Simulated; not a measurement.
```xyz
8
Lattice="3.9621 0.0000 0.0000 0.0000 3.9621 0.0000 0.0000 0.0000 9.2705" Properties=species:S:1:pos:R:3 pbc="T T T"
Bi    1.9811    1.9811    6.6898
Bi    1.9811    1.9811    2.5807
La    0.0000    0.0000    0.0000
Cl    0.0000    0.0000    4.6353
O     1.9811    0.0000    7.7719
O     1.9811    0.0000    1.4987
O     0.0000    1.9811    7.7719
O     0.0000    1.9811    1.4987
```

Space group P4/mmm; a cell that goes back to a database of computed crystals (as listed there, or changed since), not necessarily the ambient phase; computed pressure about −2 GPa in this cell.

All numbers below come from an electronic-structure code, Kohn-Sham DFT of a periodic cell, PBEsol, built-in PAW.

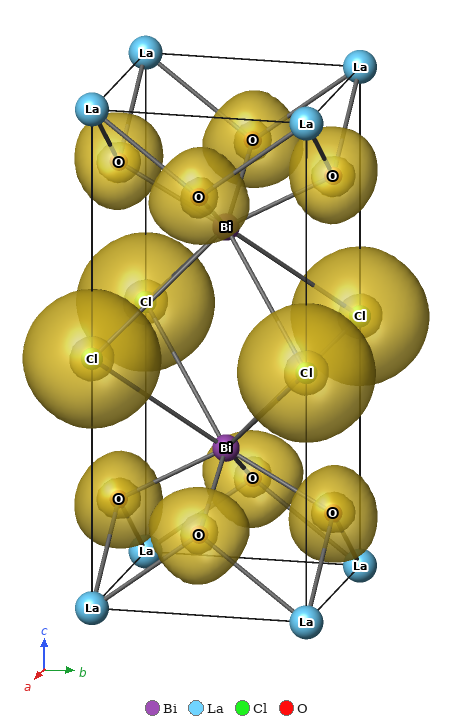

LaBi2ClO4. Isosurface of the ELF at 0.7 (yellow), seen slightly off an axis. Only the valence region is drawn (cores and ρ < 0.01 e/Å³ removed). Sticks mark near contacts.

### Where are the electrons localised?

The surface consists of one region wrapped around Cl (its valence shell) and four regions wrapped around O (the valence shell of each), counted in one cell of 8 atoms. Any copies at cell faces, edges or corners count once. Along the contacts the grid gives the following. Bi–O (2.26 Å): the ELF peaks at about 0.80 in the valence shell of O, 0.6 Å from its nucleus, and drops to about 0.25 between the two atoms (no localised pair shows between them). La–O (2.48 Å): the ELF is about 0.20 at the midpoint (a largely ionic contact).

### Does the calculation make it a metal, or give it a gap?

It is gapped, with a Kohn–Sham gap of 1.3 eV at the computed k-points, an upper bound to the gap of this method.

Timing: the PBEsol single point behind this (8 atoms in its input) took 4 s of wall time on 4 threads of Arm Neoverse V1, with a peak memory of 0.56 GiB. The command was `dft run input.yaml --threads 4 --pin off --max-ram 11264MiB --backend cpu --events-out ev --progress --plain --runs-dir out`. The host was shared, so the time is rough. The program was a development build.
